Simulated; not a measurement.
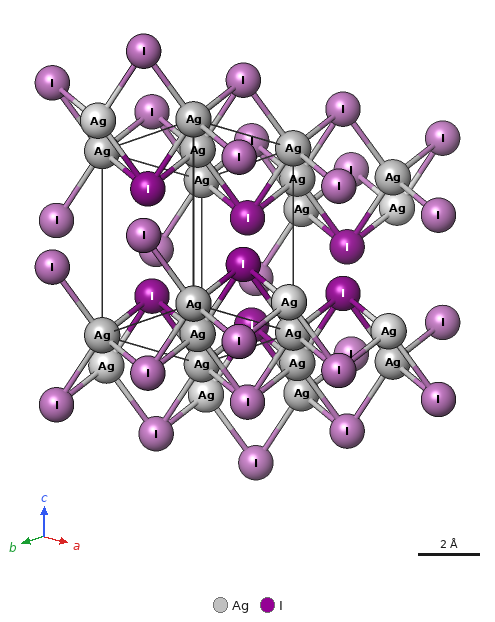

Fig. 1: The structure as given in the input (ball-and-stick view of the cell of the calculation, repeated 2 × 1 × 1, seen at an oblique angle; neighbours outside the cell are drawn fainter).

**Single-point calculation, with input and output: AgI**

- system: AgI (4 atoms in the cell)
- method: DFT PBE, spin-orbit coupling, plane waves, PAW

The structure derives from an entry of the Crystallography Open Database. It belongs to a series of runs on one base structure; here: spin-orbit coupling: topological invariants.

### Output
```
band count auto-derived: 108 (N_el = 72.0; filled up to band 72; 88 without output.topological_invariants, output.pair_interaction, output.eigenstates.de_dk, output.active_space.bands or, under a hybrid functional, output.transmission)
Engine: dft, aarch64-unknown-linux-gnu
Pseudopotentials: kind: paw_fr
Pseudopotential: Ag, paw_fr, valence charge 19, recommended cutoff 420 eV (normal), Ag.paw#standard-fr
Pseudopotential: I, paw_fr, valence charge 17, recommended cutoff 420 eV (normal), I.paw#standard-fr
Functional definition: PBE
  parameter kappa = 0.804
  parameter beta = 0.06672455060314922
  exchange = pbe_x(kappa = kappa, mu = beta*pi^2/3)
  correlation = pbe_c(beta = beta)
non-collinear run that drives no moment, with spin-orbit: no starting moment large enough to seed its density (crystal.atoms[].spin), no starting occupations that ask for one, no magnetisation constraint and no magnetic field, so the semilocal B_xc is pinned to zero
Crystal: 4 atoms, lattice volume = 125.858 Å³
Basis set: ecut = 420 eV, 2477 PW (Γ), exchange–correlation on 60×60×90 points (8 copies of the dense FFT grid, shifted against one another)
Bands: 108, of which v1, the nominal top of the filled ones, is band 72 counted from 1 (71 counted from 0)
Symmetry: 16 space group operations + 16 with time reversal
Magnetic group: BNS 129.412 (UNI 1072), of the structure as read, at distance tolerance 5.0e-5 Å
k-points: 18 of 64
Projection manifold: j_resolved (fully-relativistic pseudo-atomic orbitals)
Non-local potential: Ag, projectors of the file, l = 0: 3, l = 1: 4, l = 2: 4, l = 3: 2
Non-local potential: I, projectors of the file, l = 0: 2, l = 1: 4, l = 2: 4, l = 3: 4
PAW form: soft (Blöchl's): semilocal exchange-correlation on the pseudo side does not see the compensation charge
PAW one-centre angular grid: Ag, 590 points (default); XC on 96 Gauss nodes
PAW one-centre angular grid: I, 590 points (default); XC on 96 Gauss nodes
Initial density: superposition of atomic densities (chi_scale 0.1, normalization cell, long waves kept (reshape's long-wave potential 0.13 eV rms))
Initial wavefunctions: pseudopotential atomic-orbital guess
Functional: x = pbe(κ = 0.804, μ = 0.2195149727645171), c = pbe(β = 0.06672455060314922)
SCF iter   1: F=—  HF=-30221.560949 eV  |F-HF|=—  |Δ(HF+E_count)|=         —  Δρ=5.55e-2  dr2=1.13e1  dr2_m=0.00e0 (ungated)  ethr=3.10e-3  |M|=0.00e0 ∫|m|=0.00e0 μB  |m|>n=0.0e0 m-floor=0.0e0 τ_xc=0.0e0  β_m=0.30  ⟨swp⟩=7.6  Hψ=5033  notcnv=0  defer=344
preconditioner: auto → Resta (q_TF=auto, 2.486 Å⁻¹)  ε∞=3.0  [insulator: Δε(μ)=0.635 eV  Ē_g=14.129 eV  σ=0.050 eV  W_gap=1.00  n_scr=36 (ndim 8)  ℏωp=19.9 eV  f_vac=0.139  D(μ)=0.00/eV (n_scr^D=0)  ε∞_Penn≈3.0]
spin=Noncollinear: Resta preconditioning applied to the charge; magnetization (m_x, m_y, m_z) channels mix plain (no charge-response kernel on spin).
SCF iter   2: F=—  HF=-30219.210944 eV  |F-HF|=—  |Δ(HF+E_count)|=    2.35e0  Δρ=2.25e-2  dr2=2.37e0  dr2_m=0.00e0 (ungated)  ethr=3.10e-3  |M|=0.00e0 ∫|m|=0.00e0 μB  |m|>n=0.0e0 m-floor=0.0e0 τ_xc=0.0e0  β_m=0.41  ⟨swp⟩=3.2  Hψ=1523  notcnv=0  defer=532
SCF iter   3: F=—  HF=-30218.632686 eV  |F-HF|=—  |Δ(HF+E_count)|=   5.78e-1  Δρ=7.14e-3  dr2=6.29e-2  dr2_m=0.00e0 (ungated)  ethr=3.10e-3  |M|=0.00e0 ∫|m|=0.00e0 μB  |m|>n=0.0e0 m-floor=0.0e0 τ_xc=0.0e0  β_m=0.57  ⟨swp⟩=2.8  Hψ=1223  notcnv=0  defer=530
SCF iter   4: F=—  HF=-30218.634361 eV  |F-HF|=—  |Δ(HF+E_count)|=   1.68e-3  Δρ=1.49e-3  dr2=2.73e-3  dr2_m=0.00e0 (ungated)  ethr=8.74e-5  |M|=0.00e0 ∫|m|=0.00e0 μB  |m|>n=0.0e0 m-floor=0.0e0 τ_xc=0.0e0  β_m=0.76  ⟨swp⟩=2.3  Hψ=1539  notcnv=0  defer=530
SCF iter   5: F=—  HF=-30218.636058 eV  |F-HF|=—  |Δ(HF+E_count)|=   1.70e-3  Δρ=4.74e-4  dr2=3.21e-4  dr2_m=0.00e0 (ungated)  ethr=3.79e-6  |M|=0.00e0 ∫|m|=0.00e0 μB  |m|>n=0.0e0 m-floor=0.0e0 τ_xc=0.0e0  β_m=0.83  ⟨swp⟩=2.0  Hψ=1027  notcnv=0  defer=530
SCF iter   6: F=—  HF=-30218.636273 eV  |F-HF|=—  |Δ(HF+E_count)|=   2.16e-4  Δρ=1.75e-4  dr2=4.85e-5  dr2_m=0.00e0 (ungated)  ethr=4.46e-7  |M|=0.00e0 ∫|m|=0.00e0 μB  |m|>n=0.0e0 m-floor=0.0e0 τ_xc=0.0e0  β_m=0.83  ⟨swp⟩=2.0  Hψ=1214  notcnv=0  defer=530
SCF iter   7: F=—  HF=-30218.636273 eV  |F-HF|=—  |Δ(HF+E_count)|=   2.92e-7  Δρ=4.89e-5  dr2=4.18e-6  dr2_m=0.00e0 (ungated)  ethr=6.74e-8  |M|=0.00e0 ∫|m|=0.00e0 μB  |m|>n=0.0e0 m-floor=0.0e0 τ_xc=0.0e0  β_m=0.91  ⟨swp⟩=2.0  Hψ=1243  notcnv=0  defer=530
SCF iter   8: F=—  HF=-30218.636285 eV  |F-HF|=—  |Δ(HF+E_count)|=   1.15e-5  Δρ=1.24e-5  dr2=1.84e-7  dr2_m=0.00e0 (ungated)  ethr=5.81e-9  |M|=0.00e0 ∫|m|=0.00e0 μB  |m|>n=0.0e0 m-floor=0.0e0 τ_xc=0.0e0  β_m=0.95  ⟨swp⟩=2.0  Hψ=1031  notcnv=0  defer=530
SCF iter   9: F=-30218.636285 eV  HF=-30218.636285 eV  |F-HF|=3.24e-8  |Δ(HF+E_count)|=   4.51e-7  Δρ=2.62e-6  dr2=1.41e-8  dr2_m=0.00e0 (ungated)  ethr=1.39e-10  |M|=0.00e0 ∫|m|=0.00e0 μB  |m|>n=0.0e0 m-floor=0.0e0 τ_xc=0.0e0  ⟨swp⟩=14.6  Hψ=6256  notcnv=0
Converged-ψ floor refinement (derivative, response, wavefunction or occupation consumer): ⟨swp⟩=8.4  Hψ=8664  notcnv=0
SCF 1 converged in 9 iterations: F = -30218.636285 eV  dr2 = 1.41e-8
  greatest PAW one-centre occupation: 1.000 electrons in one spin orbital (limit 2), on the Ag atom at site 1 (counted from 0), in its partial waves of l = 0
```

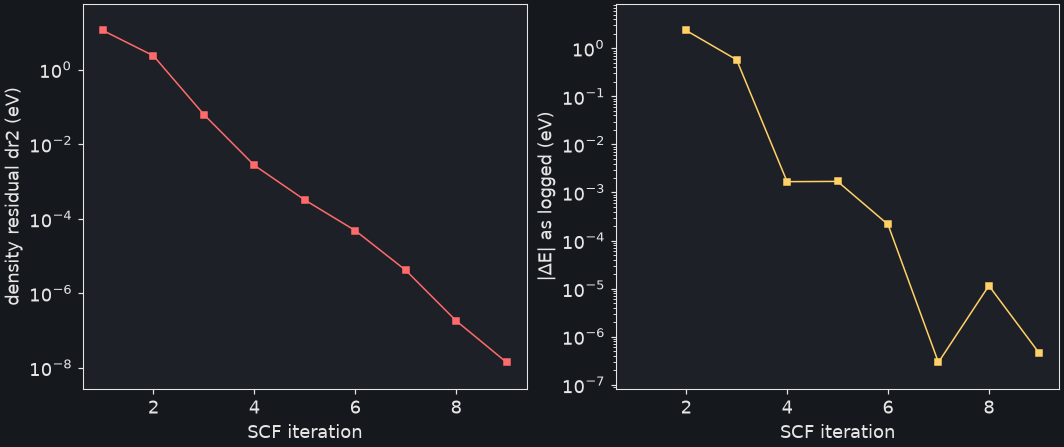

Fig. 2: Convergence of the self-consistent field: density residual dr2 and size of the energy change against the SCF iteration. The residual falls at every step.

```
NSCF: frozen V_eff on 3 k-points
SCF converged after 9 iterations
Magnetization: |M| = 0.0000 μB,  M = (+0.0000, +0.0000, +0.0000) μB
Absolute magnetization: 0.0000 μB (∫|m|)
  site 0: m = (+0.0000, +0.0000, +0.0000) μB, |m| = 0.0000 μB  (R = 1.19 Å)
  site 1: m = (+0.0000, +0.0000, +0.0000) μB, |m| = 0.0000 μB  (R = 1.19 Å)
  site 2: m = (+0.0000, +0.0000, +0.0000) μB, |m| = 0.0000 μB  (R = 1.19 Å)
  site 3: m = (+0.0000, +0.0000, +0.0000) μB, |m| = 0.0000 μB  (R = 1.19 Å)
Free energy (F): -30218.636285 eV
Harris-Foulkes:  -30218.636285 eV  (|F-HF|=3.24e-8)
Internal energy: -30218.636285 eV  (E = F + TS)
E sigma→0 (E₀):  -30218.636285 eV
Fermi energy:    8.629690 eV
--- Per-component energies (eV) ---
  E_band       = -1488.599864
  E_kinetic    = 1433.939400
  E_local      = -11275.780462  (includes V_loc(G=0)·N_el)
  E_nonlocal   = -18.877250
  E_hartree    = 5378.757774
  E_xc         = -623.870742
  E_vxc        = -724.073436  (∫ρ·V_xc dr)
  E_paw        = -17450.249618  (= ΣΔE_a)
  E_vpaw       = -1661.320788  (= ΣTr[D̂ρ^β])
  E_aug_tail   = 0.000572  (compensation charges beyond the density's cutoff)
  E_ewald      = -7662.555960
  E_smearing   = -0.000000  (= −TS)
  E_closure    = -0.000000  (closes the sum)
  Σ components = -30218.636285   (vs F -30218.636285, Δ=0.00e0)
--- Forces (eV/Å), atoms counted from 1 ---
  atom   1  Ag     0.00000000     0.00000000    -0.00000000
  atom   2  Ag     0.00000000     0.00000000     0.00000000
  atom   3  I     -0.00000000     0.00000000     0.02761453
  atom   4  I      0.00000000     0.00000000    -0.02761453
  max |Σ_I F_I| component: 0.00e0 eV/Å
--- Stress (GPa, compression-positive) ---
        1.401182       0.000000       0.000000
        0.000000       1.401182       0.000000
        0.000000       0.000000       1.440349
  P = ⅓ Tr σ = 1.4142 GPa (14.142 kbar)
--- Band table (eV; the first three rows and the last of 18) ---
  k-point 0: bands = ["-82.8875", "-82.8875", "-82.8842", "-82.8842", "-49.9398", "-49.9398", "-49.9263", "-49.9263", "-44.8707", "-44.8707", "-44.8403", "-44.8403", "-44.8377", "-44.8377", "-44.8333", "-44.8333", "-37.8727", "-37.8727", "-37.8726", "-37.8726", "-37.8313", "-37.8313", "-37.8313", "-37.8313", "-36.1633", "-36.1633", "-36.1632", "-36.1632", "-36.1463", "-36.1463", "-36.1458", "-36.1458", "-36.1095", "-36.1095", "-36.1095", "-36.1095", "-4.9263", "-4.9263", "-4.3739", "-4.3739", "2.8335", "2.8335", "3.3871", "3.3871", "3.5198", "3.5198", "3.5337", "3.5337", "3.6326", "3.6326", "4.1074", "4.1074", "4.5650", "4.5650", "4.8957", "4.8957", "5.0332", "5.0332", "5.2000", "5.2000", "5.6368", "5.6368", "5.8337", "5.8337", "6.2860", "6.2860", "6.8371", "6.8371", "7.7395", "7.7395", "8.0873", "8.0873", "9.1721", "9.1721", "11.6947", "11.6947", "11.9985", "11.9985", "13.0006", "13.0006", "13.1598", "13.1598", "13.9605", "13.9605", "16.7262", "16.7262", "16.8031", "16.8031", "18.2955", "18.2955", "18.3210", "18.3210", "18.5806", "18.5806", "18.7049", "18.7049", "18.9106", "18.9106", "19.1737", "19.1737", "19.2676", "19.2676", "19.3109", "19.3109", "20.0087", "20.0087", "20.1044", "20.1044"]
  k-point 1: bands = ["-82.8875", "-82.8875", "-82.8842", "-82.8842", "-49.9398", "-49.9398", "-49.9263", "-49.9263", "-44.8707", "-44.8707", "-44.8403", "-44.8403", "-44.8377", "-44.8377", "-44.8334", "-44.8334", "-37.8728", "-37.8728", "-37.8725", "-37.8725", "-37.8314", "-37.8314", "-37.8312", "-37.8312", "-36.1633", "-36.1633", "-36.1632", "-36.1632", "-36.1463", "-36.1463", "-36.1458", "-36.1458", "-36.1096", "-36.1096", "-36.1094", "-36.1094", "-4.8556", "-4.8556", "-4.4565", "-4.4565", "2.9027", "2.9027", "3.3173", "3.3173", "3.4727", "3.4727", "3.4827", "3.4827", "3.6330", "3.6330", "4.1689", "4.1689", "4.5991", "4.5991", "4.8988", "4.8988", "5.0984", "5.0984", "5.2043", "5.2043", "5.6292", "5.6292", "5.9945", "5.9945", "6.4581", "6.4581", "6.5660", "6.5660", "7.4321", "7.4321", "7.8084", "7.8084", "9.9196", "9.9196", "11.8327", "11.8327", "12.0397", "12.0397", "13.2240", "13.2240", "13.4329", "13.4329", "13.4524", "13.4524", "15.2419", "15.2419", "17.3609", "17.3609", "17.5452", "17.5452", "17.5859", "17.5859", "17.9237", "17.9237", "18.1714", "18.1714", "19.4157", "19.4157", "19.5012", "19.5012", "19.5837", "19.5837", "19.9550", "19.9550", "21.5016", "21.5016", "21.8117", "21.8117"]
  k-point 2: bands = ["-82.8875", "-82.8875", "-82.8842", "-82.8842", "-49.9398", "-49.9398", "-49.9263", "-49.9263", "-44.8707", "-44.8707", "-44.8403", "-44.8403", "-44.8377", "-44.8377", "-44.8334", "-44.8334", "-37.8728", "-37.8728", "-37.8725", "-37.8725", "-37.8314", "-37.8314", "-37.8311", "-37.8311", "-36.1633", "-36.1633", "-36.1632", "-36.1632", "-36.1463", "-36.1463", "-36.1458", "-36.1458", "-36.1096", "-36.1096", "-36.1094", "-36.1094", "-4.7219", "-4.7219", "-4.6020", "-4.6020", "3.0177", "3.0177", "3.2013", "3.2013", "3.4232", "3.4232", "3.4488", "3.4488", "3.6333", "3.6333", "4.2185", "4.2185", "4.6293", "4.6293", "4.9017", "4.9017", "5.1697", "5.1697", "5.2082", "5.2082", "5.6171", "5.6171", "6.2383", "6.2383", "6.3309", "6.3309", "6.7374", "6.7374", "7.1100", "7.1100", "7.4326", "7.4326", "10.8771", "10.8771", "11.8468", "11.8468", "12.0896", "12.0896", "12.7377", "12.7377", "13.7364", "13.7364", "13.7629", "13.7629", "14.2265", "14.2265", "16.6348", "16.6348", "16.8108", "16.8108", "16.8332", "16.8332", "18.0705", "18.0705", "19.5369", "19.5369", "19.6169", "19.6169", "20.4568", "20.4568", "20.5126", "20.5126", "20.5914", "20.5914", "21.1074", "21.1074", "21.1390", "21.1390"]
  k-point 17: bands = ["-82.8858", "-82.8858", "-82.8858", "-82.8858", "-49.9331", "-49.9331", "-49.9331", "-49.9331", "-44.8599", "-44.8599", "-44.8599", "-44.8599", "-44.8314", "-44.8314", "-44.8314", "-44.8314", "-37.8726", "-37.8726", "-37.8726", "-37.8726", "-37.8312", "-37.8312", "-37.8312", "-37.8312", "-36.1632", "-36.1632", "-36.1632", "-36.1632", "-36.1460", "-36.1460", "-36.1460", "-36.1460", "-36.1093", "-36.1093", "-36.1093", "-36.1093", "-4.4012", "-4.4012", "-4.4012", "-4.4012", "3.3138", "3.3138", "3.3138", "3.3138", "3.8098", "3.8098", "3.8098", "3.8098", "4.0378", "4.0378", "4.0378", "4.0378", "4.3527", "4.3527", "4.3527", "4.3527", "4.9816", "4.9816", "4.9816", "4.9816", "5.2218", "5.2218", "5.2218", "5.2218", "5.6789", "5.6789", "5.6789", "5.6789", "6.3084", "6.3084", "6.3084", "6.3084", "12.2433", "12.2433", "12.2433", "12.2433", "12.6411", "12.6411", "12.6411", "12.6411", "14.5806", "14.5806", "14.5806", "14.5806", "14.7909", "14.7909", "14.7909", "14.7909", "18.3965", "18.3965", "18.3965", "18.3965", "20.2198", "20.2198", "20.2198", "20.2198", "20.4848", "20.4848", "20.4848", "20.4848", "20.5218", "20.5218", "20.5218", "20.5218", "22.4245", "22.4245", "22.4245", "22.4245"]
--- Löwdin populations: 4 sites ---
  site symbol       q [e]
     0     Ag     18.5561
     1     Ag     18.5561
     2      I     17.2989
     3      I     17.2989
  spilling = 0.004029 (of n_electrons = 72.000000)
--- Topological invariants of the lowest 72 bands, as many as the electrons (of this functional, at the state reached) ---
  Z2 = 0;(000), z4 = 0
  bands 72 and 73 are separated throughout the zone, as estimated from the states at the SCF's k-points
  smallest direct gap kept (no minimum is searched for): 1.0849 eV, known to 5.3e-4 eV, at k = (0.0000, 0.0000, 0.0000) in reciprocal vectors
  plane       ν
  k1 = 0      0
  k1 = 1/2    0
  k2 = 0      0
  k2 = 1/2    0
  k3 = 0      0
  k3 = 1/2    0
```

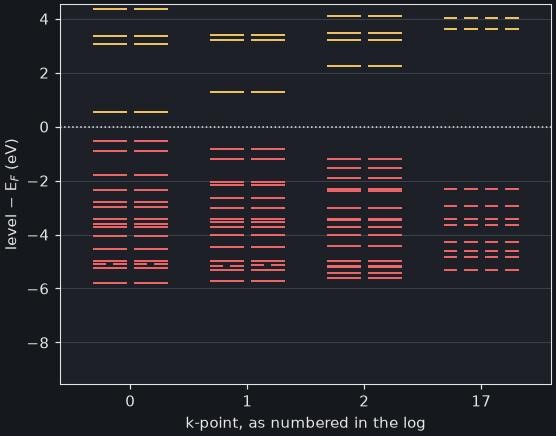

Fig. 3: Kohn–Sham levels near the Fermi level (dotted) at the few k-points that the log prints; levels within 0.02 eV of each other stand side by side. Among these points the highest filled and lowest empty levels are 1.08 eV apart, which is the gap on the mesh.

This output came from the following input.

### Input file
```yaml
crystal:
  lattice:
    - [4.4402001391, 0.0, 0.0]
    - [0.0, 4.4402001391, 0.0]
    - [0.0, 0.0, 6.3837682761]
  atoms:
    - { symbol: Ag, position: [0.0, 0.0, 0.0] }
    - { symbol: Ag, position: [0.5, 0.5, 0.0] }
    - { symbol: I, position: [0.5, 0.0, 0.2911764319] }
    - { symbol: I, position: [0.0, 0.5, 0.7088235681] }
basis:
  ecutwfc: 420
  ecutrho_ratio: 4
kpoints:
  mp_grid: { grid: [4, 4, 4] }
hamiltonian:
  xc: pbe
scf:
  occupations: { method: gaussian, width: 0.05 }
output:
  forces: true
  stress: true
  eigenvalues: true
  populations: true
  topological_invariants: true
magnetization:
  noncollinear: true
  spin_orbit: true
```

Launched with:
```bash
dft run input.yaml --threads 8 --pin off --max-ram 15360MiB --backend cpu --events-out ev --progress --plain --runs-dir out
```

### Key numbers

```json
{"quantity": "outcome", "value": "converged"}
{"quantity": "space group (tolerance 0.01 Å)", "value": "P4/nmm (129)"}
{"quantity": "electrons treated", "value": "72"}
{"quantity": "free energy", "value": "−30218.6363 eV"}
{"quantity": "Fermi energy", "value": "8.630 eV"}
{"quantity": "gap on the k-point mesh", "value": "1.08 eV"}
{"quantity": "net moment of the cell", "value": "0.00 μB"}
{"quantity": "integrated absolute moment", "value": "0.00 μB"}
{"quantity": "pressure", "value": "1.41 GPa"}
{"quantity": "largest force (length of the vector)", "value": "0.028 eV/Å"}
{"quantity": "hardware", "value": "8 threads of Arm Neoverse V1, 24 GiB of memory available, shared host"}
{"quantity": "wall time", "value": "33 s (CPU time 3.9 min)"}
{"quantity": "peak memory", "value": "1.6 GiB"}
```
